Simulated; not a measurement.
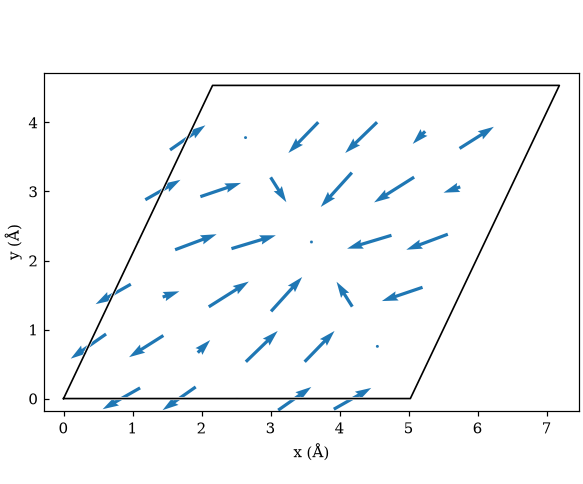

O on a TiAl₃(110) slab cut from the I4/mmm phase, its upper half relaxed before the scan (8 atoms of substrate and one adsorbate in a 1 × 1 cell). O is moved over the surface cell at a fixed height above a rigid substrate; the origin of the map has the adsorbate above Al8; the height is held at 3.00 Å. Places are given modulo a cell vector. The map is drawn in real space over the plane of the surface. The grid has 6 × 6 points; 13 points were computed and 23 follow by symmetry. The runs have no spin polarisation, so an open-shell adsorbate far from the surface lies too high. With one adsorbate in each 1 × 1 cell, its nearest image is 5.0 Å away, so neighbouring adsorbates interact. At a fixed height the lowest place need not be the adsorption site. Theory: DFT PBE+D3(BJ), scalar-relativistic, plane waves, PAW. Settings: cutoff 420 eV, k-mesh 6×6×1, gaussian smearing 0.1 eV, no spin polarisation.

Drawn: arrows along the force (downhill), their lengths compressed, the outline of one cell of the plane.

The arrows alone are given. Where are the wells?

Answer. The arrows converge at the top site over a surface Ti atom, (3/6, 3/6) of the cell vectors; the top site over a surface Al atom, (0/6, 0/6) of the cell vectors (0.144 eV up) (read from the interpolated surface).

The energy map of the same scan:

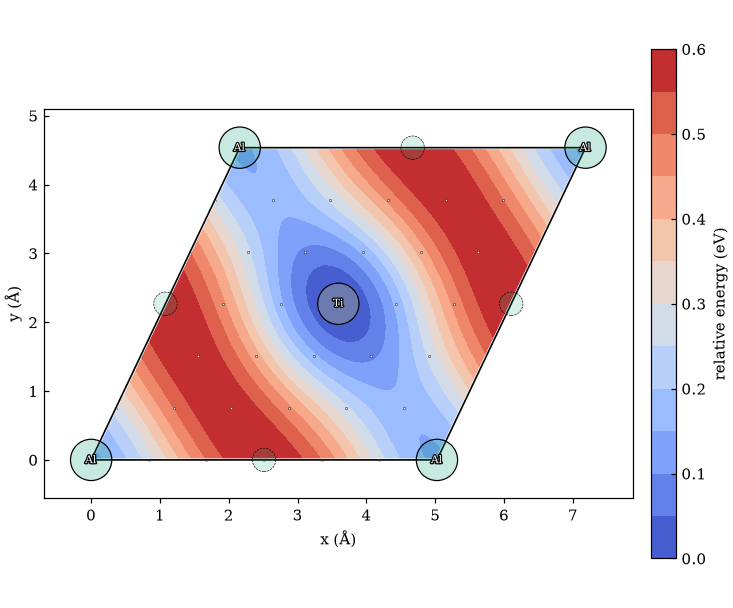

Energies are in eV, from the lowest grid point; between grid points the surface is interpolated.

PAW datasets: the set soft_1.

Time and hardware: a run of the calculation behind this (9 atoms in its input) took 10 min of wall time on one thread of Arm Neoverse V2. Command: `dft run input.yaml --threads 1 --pin off --max-ram 3072MiB --backend cpu --events-out ev --progress --plain --runs-dir out`. The host was shared with other jobs. The program was a development build.
